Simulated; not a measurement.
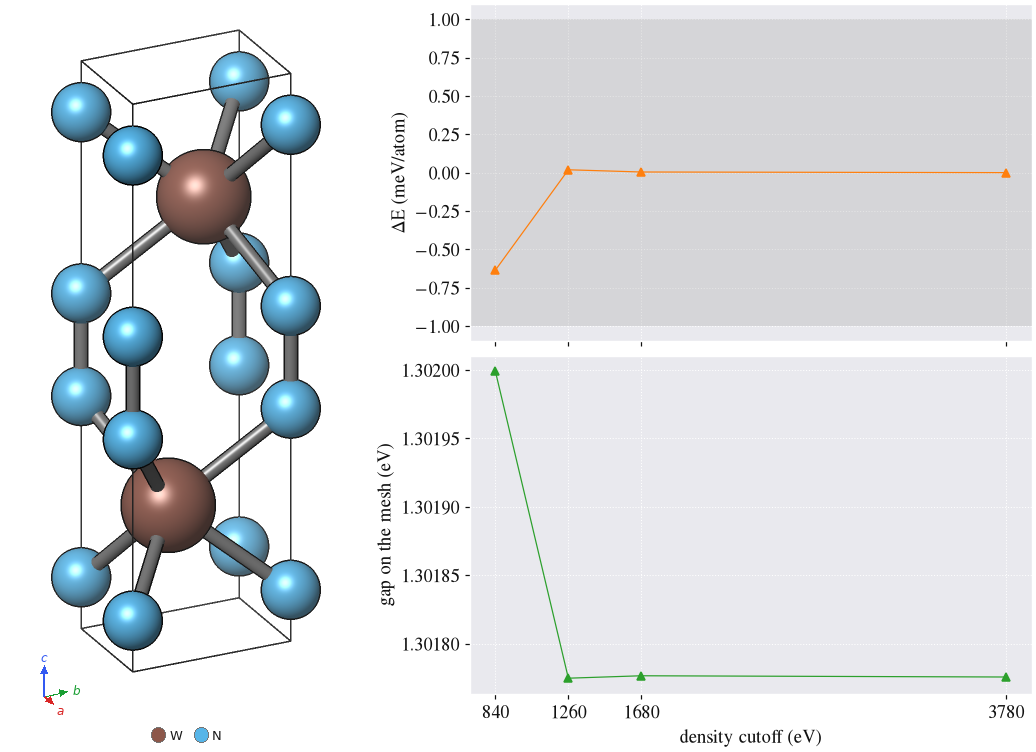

Beside the plot: the structure in its conventional cell.

Convergence test: the density cutoff is varied and all else is held.
The run: WN2 (P6_3/mmc, 6 atoms in the cell), by DFT PBE, scalar-relativistic, plane waves, PAW; cutoff 420 eV, 12×12×4 k-mesh, Gaussian smearing of 0.02 eV.
ΔE is the free energy less its value at the largest setting, 3780 eV.
Dashed lines or grey bands mark the tolerance: 1 meV/atom.

What is enough for the free energy to 1 meV/atom?

Answer. The free energy is within 1 meV/atom of the largest setting's value at every setting shown, 840 eV included. The largest deviation is 0.6 meV/atom.

How does the gap on the mesh behave (tolerance 0.02 eV)?

Answer. The gap on the mesh is within 0.02 eV of the largest setting's value at every setting shown, 840 eV included. The largest deviation is 0.0002 eV.

Run times: 4 timed runs behind this (PBE single point; inputs of 6 atoms) needed 5.2 to 7.3 s of wall time each, on one thread of Intel Xeon Platinum 8259CL (Skylake/Cascade Lake) or Intel Xeon at 2.7 GHz. The hosts were shared, and the program was a development build.
